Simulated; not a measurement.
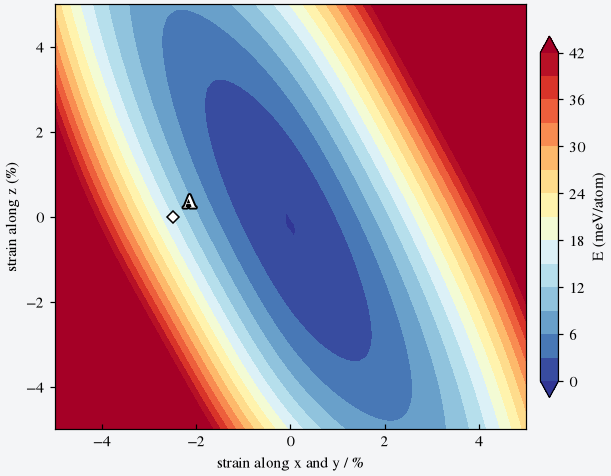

Ti (Fm-3m, No. 225; 1 atom in the cell). The cell is strained homogeneously, by one strain along x and y and another along z, with fractional coordinates fixed (x, y and z along the cube axes). First axis: strain along x and y. Second axis: strain along z. The scan uses a 5 × 5 grid. Energies are in meV/atom, from the lowest grid point. The reference cell is the one listed in the database, not relaxed at this level. All numbers below come from DFT PBEsol, scalar-relativistic, plane waves, PAW. Settings: cutoff 420 eV, k-mesh 20×20×20, gaussian smearing 0.15 eV, no spin polarisation.

The picture shows filled contours, one colour for all values above the top of the scale, the point A. Between grid points the surface is interpolated.

Question: Which way does the force act at A, and how strong is it?

Answer: A, at strain along x and y = −2.5 %, strain along z = 0.0 %, is not a stationary point. The computed force is 13 meV/atom for each 1 % towards larger values of strain along x and y and 5.3 meV/atom for each 1 % towards larger values of strain along z.
